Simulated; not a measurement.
Consider NiO$_{2}$.

```xyz
6
Lattice="2.7735 0.0000 0.0000 -1.3867 2.4019 0.0000 0.0000 0.0000 10.2700" Properties=species:S:1:pos:R:3 pbc="T T T"
Ni    0.0000    0.0000    0.0000
Ni    0.0000    0.0000    5.1350
O     1.3867    0.8006    0.9406
O     1.3867    0.8006    4.1944
O     0.0000    1.6013    9.3294
O     0.0000    1.6013    6.0756
```

Space group P6₃/mmc; a cell that goes back to a database of computed crystals (as listed there, or changed since), not necessarily the ambient phase; computed without spin polarisation.

These are results of an electronic-structure code, DFT r2SCAN, scalar-relativistic, plane waves, PAW, not measurements.

> What can the converged valence pseudo-density and electron localisation function tell about the bonding?

Ni–O (1.86 Å): the density is about 0.86 e/Å³ at the midpoint; the ELF peaks at about 0.85 in the valence shell of O, 0.6 Å from its nucleus, and is about 0.30 at the midpoint.

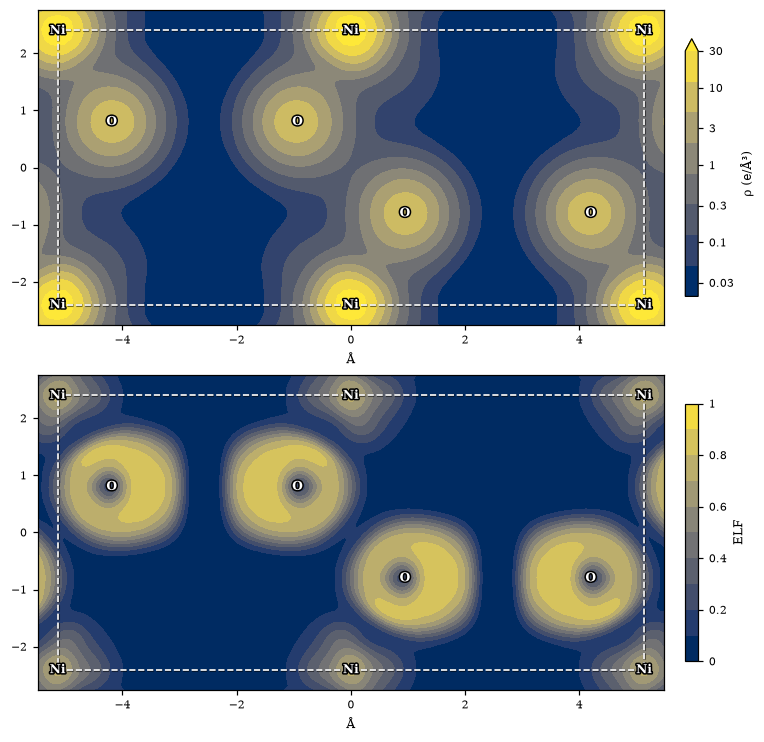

Computed valence pseudo-density and electron localisation function on the (110) plane of the conventional cell, in this order. 

In a PAW calculation such maps are meaningful between the atoms, not at the nuclei.

Timing: the r2SCAN single point behind this (6 atoms in its input) needed 48 s (wall time) on one thread of Intel Xeon at 2.5 GHz (Skylake/Cascade Lake), with a peak memory of 0.62 GiB. Command: `dft run input.yaml --threads 1 --pin off --max-ram 2560MiB --backend cpu --events-out ev --progress --plain --runs-dir out`. The host was shared with other jobs. The program was a development build.
